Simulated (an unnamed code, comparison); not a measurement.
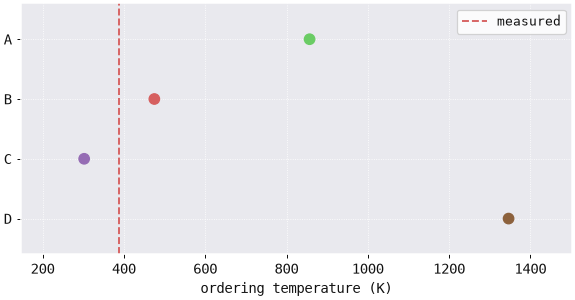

The picture above shows the Néel temperature of the antiferromagnetic order (not to be set beside a Curie temperature) by several levels of theory beside the measured value for BaMn₂Bi₂ (ThCr2Si2-type tetragonal), space group I4/mmm (No. 139). The labels are replaced by letters. In alphabetical order the cases are: PBE, Tyablikov (random-phase) theory, classical spins; PBE, Tyablikov (random-phase) theory, spin 1.75; PBE, mean field, classical spins; PBE, mean field, spin 1.75.

Starting cell:
```
CELL_PARAMETERS angstrom
-2.24629 2.24629 7.27818
2.24629 -2.24629 7.27818
2.24629 2.24629 -7.27818
ATOMIC_POSITIONS crystal
Ba 0.00000 0.00000 0.00000
Mn 0.25000 0.75000 0.50000
Mn 0.75000 0.25000 0.50000
Bi 0.36679 0.36679 0.00000
Bi 0.63321 0.63321 0.00000
```

How it was computed, with the unnamed code: density functional and related methods for the ideal system with static nuclei, beside a published experiment.

The measurement: earlier work.

Q: Which letter stands for which level of theory?

A: A: PBE, mean field, classical spins (857 K); B: PBE, Tyablikov (random-phase) theory, spin 1.75 (475 K); C: PBE, Tyablikov (random-phase) theory, classical spins (302 K); D: PBE, mean field, spin 1.75 (1346 K).

Note: measured value quoted from an earlier experiment; about the measurement: Literature value quoted in a comparison table; about the measurement and the calculation: same quantity, the ordering temperature of the antiferromagnetic state, though computed from a spin model with approximate statistics.

Notes kept with the whole set of runs made for this paper; some concern runs or levels that aren't shown here:
- the PBE run may lie on a higher electronic state than the lowest, so its differences and fits are less sure
- the r2SCAN run may lie on a higher electronic state than the lowest, so its differences and fits are less sure
- the LDA run may lie on a higher electronic state than the lowest, so its differences and fits are less sure
- the PBE (300 eV and coarse mesh) run may lie on a higher electronic state than the lowest, so its differences and fits are less sure
- Formation energies are given only at levels for which runs of the elements are at hand.
- Gaps are listed without sign. In a narrow-gap compound of elements this heavy, spin-orbit coupling can close the PBE gap and reopen it inverted, so a small PBE+SOC gap may stand for inverted bands; no parity analysis was made, and no spin-orbit shift is carried over from PBE.
- Runs in an order other than the parallel one start from the cell relaxed with parallel moments.
- Several LDA runs start on purpose from the saved state of the run before and warn of a different spin seed; their moments stay within 0.005 μB of the ground state's.
- Several PBE (300 eV and coarse mesh) runs start on purpose from the saved state of the run before and warn of a different spin seed; their moments stay within 0.005 μB of the ground state's.
- Several PBE runs start on purpose from the saved state of the run before and warn of a different spin seed; their moments stay within 0.005 μB of the ground state's.
- Several r2SCAN runs start on purpose from the saved state of the run before and warn of a different spin seed; their moments stay within 0.005 μB of the ground state's.
- The PBE (300 eV and coarse mesh) energy-volume fit is poor and is not used.
- The PBE without spin polarisation relaxation changes the shape of the cell by up to 13 % along one direction and so leaves the measured structure; properties taken at that cell are left out.
- The r2SCAN run 'volume x 1.040' ended as timeout.
- the start cell is a database cell that was itself relaxed by computation, not a measured one; it is no yardstick for the cells computed here.

Timing: 6 of the runs behind this (unnamed code; inputs of 5 atoms) took 3 to 12 min of wall time each (median 9.5 min), on 1 to 4 threads of various AMD EPYC, Arm Neoverse and Intel Xeon processors. Of these: PBE cell relaxation (2 runs), 3 to 7.7 min each on 4 threads; LDA cell relaxation, 9.5 min on 4 threads; r2SCAN cell relaxation, 9.6 min on 4 threads; PBE single point, 12 min on 4 threads. Launch command of the longest: `dft run input.yaml --threads 4 --pin off --max-ram 10240MiB --backend cpu --events-out ev --progress --plain --runs-dir out`. Each time covers all that its run computed. The hosts were shared, and the unnamed code was a development build.
